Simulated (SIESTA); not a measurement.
# TiRh: 7 runs along one coordinate

System: TiRh (2 atoms in the cell).
Method: Kohn-Sham DFT of a periodic cell, PBEsol, PseudoDojo 0.4 standard, converted to PSML, no spin polarisation (SIESTA 5.4.2).

The 7 runs differ only in the geometry, by an even scaling of the cell at fixed fractional positions. The structure derives from a Materials Project entry.

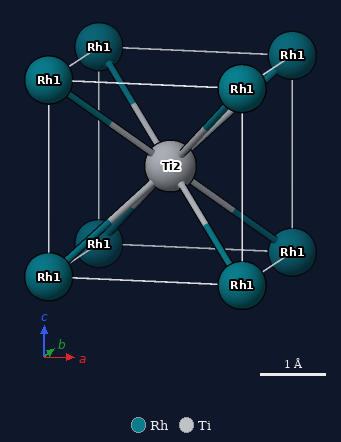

Figure 1. The structure of run 4 (ball-and-stick view of the cell of the calculation, seen at an oblique angle; atoms are numbered from 1 in the order of the input). An atom can appear more than once, as a periodic image.

## Input of run 4
```
SystemName                      TiRh
SystemLabel                     TiRh
NumberOfSpecies                 2
NumberOfAtoms                   2
%block ChemicalSpeciesLabel
  1  45 Rh
  2  22 Ti
%endblock ChemicalSpeciesLabel

LatticeConstant                 1.0 Ang
%block LatticeVectors
     3.1152020000     0.0000000000     0.0000000000
     0.0000000000     3.1152020000     0.0000000000
     0.0000000000     0.0000000000     3.1152020000
%endblock LatticeVectors
AtomicCoordinatesFormat         Fractional
%block AtomicCoordinatesAndAtomicSpecies
     0.0000000000     0.0000000000     0.0000000000  1  Rh
     0.5000000000     0.5000000000     0.5000000000  2  Ti
%endblock AtomicCoordinatesAndAtomicSpecies

%block kgrid.MonkhorstPack
    9   0   0  0.0
    0   9   0  0.0
    0   0   9  0.0
%endblock kgrid.MonkhorstPack
XC.Functional                   GGA
XC.Authors                      PBEsol
PAO.BasisSize                   DZP
PAO.EnergyShift                 0.003 Ry
Mesh.Cutoff                     800 Ry
OccupationFunction              FD
ElectronicTemperature           0.05 eV
MaxSCFIterations                120
SCF.MustConverge                false
SCF.Mixer.Method                Pulay
SCF.Mixer.Weight                0.25
SCF.Mixer.History               8
SCF.DM.Tolerance                5.0e-05
SCF.H.Tolerance                 1.0e-03 eV
WriteForces                     true
Charge.Mulliken                 end
%block PAO.Basis
  Rh 5
  n=4 0 2
    2.902 0.000
  n=5 0 2
    8.361 0.000
  n=4 1 2
    3.313 0.000
  n=5 1 1
    8.361
  n=4 2 2
    5.613 0.000
  Ti 5
  n=3 0 2
    3.151 0.000
  n=4 0 2
    8.703 0.000
  n=3 1 2
    3.568 0.000
  n=4 1 1
    8.703
  n=3 2 2
    6.267 0.000
%endblock PAO.Basis
```

Command:
```bash
siesta TiRh.fdf > TiRh.out 2>&1
```

Run 2 differs from it as follows:
```diff
-     3.1152020000     0.0000000000     0.0000000000
-     0.0000000000     3.1152020000     0.0000000000
-     0.0000000000     0.0000000000     3.1152020000
+     3.0730995146     0.0000000000     0.0000000000
+     0.0000000000     3.0730995146     0.0000000000
+     0.0000000000     0.0000000000     3.0730995146
```

## Results, with one run withheld

| run | volume per atom (Å³) | free energy per atom, from the lowest run given (meV) | pressure (GPa) |
| --- | --- | --- | --- |
| 1 | 14.209 | 2.96 | 5.52 |
| 2 | 14.511 | ? | ? |
| 3 | 14.813 | 0.00 | −3.50 |
| 4 | 15.116 | 10.31 | −7.29 |
| 5 | 15.418 | 27.29 | −10.72 |
| 6 | 15.720 | 50.38 | −13.58 |
| 7 | 16.023 | 78.61 | −16.34 |

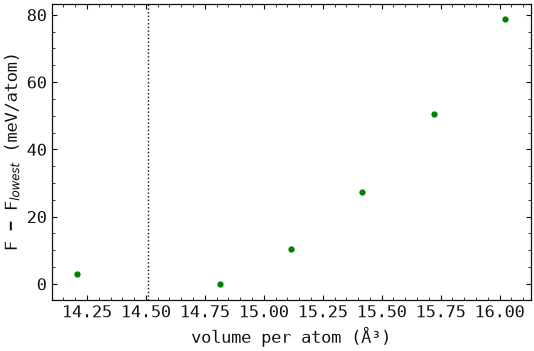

Figure 2. Free energy per atom of the runs given; the dotted line marks run 2.

What should run 2 give?

A cubic polynomial in V^(−2/3) (the Birch–Murnaghan form), fitted to the 6 runs given, misses them by at most 0.07 meV per atom. With x = V^(−2/3) − 0.16299 Å⁻², it reads F = 14.267 − 7212.7 x + 7.4959e+05 x² + 1.7873e+06 x³ (meV per atom). At run 2 it gives −2.79 meV per atom, and the run itself gives −2.79. The slope of the fit gives a pressure −dF/dV of 0.70 GPa there, and the run prints 0.66 GPa. The fit has its minimum at 14.559 Å³ per atom, where V d²F/dV² gives 213 GPa: the bulk modulus at this level, since symmetry fixes the shape and the positions.

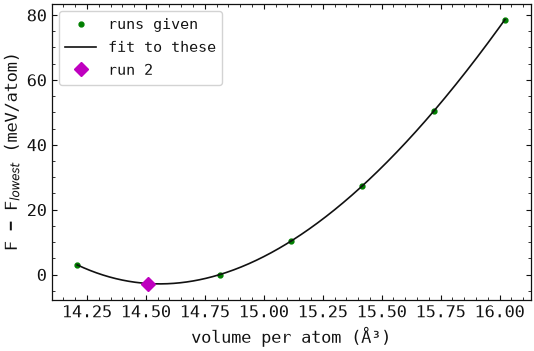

Figure 3. The fit and the withheld run.

## Some lines of the output (run 2)
```
[...]
outcell: Cell volume (Ang**3)        :     29.0222
stepf: Fermi-Dirac step function
siesta: Etot    =     -4793.340606
siesta: FreeEng =     -4793.372884
        iscf     Eharris(eV)        E_KS(eV)     FreeEng(eV)     dDmax    Ef(eV) dHmax(eV)
siesta: E_KS(eV) =            -4804.1990
siesta: E_KS - E_eggbox =     -4804.1990
siesta: Etot    =     -4804.199002
siesta: FreeEng =     -4804.227291
siesta:         Fermi =      -5.860604
siesta: Cell volume =         29.022169 Ang**3
    Orbital volume contribution        =           2.785931 eV
```

Notes: Points of doubt noted for this run: mulliken charges of long orbitals. With a small basis of atomic orbitals these values can differ much from converged plane-wave results.

Time and hardware: 7 timed runs behind this (PBEsol single point; inputs of 2 atoms) took 85 s to 1.8 min of wall time each (median 1.7 min), on one thread of Arm Neoverse V1. Launch command of the longest: `siesta < TiRh.fdf > TiRh.out 2>&1`. The hosts were shared with other jobs, which can slow a run.
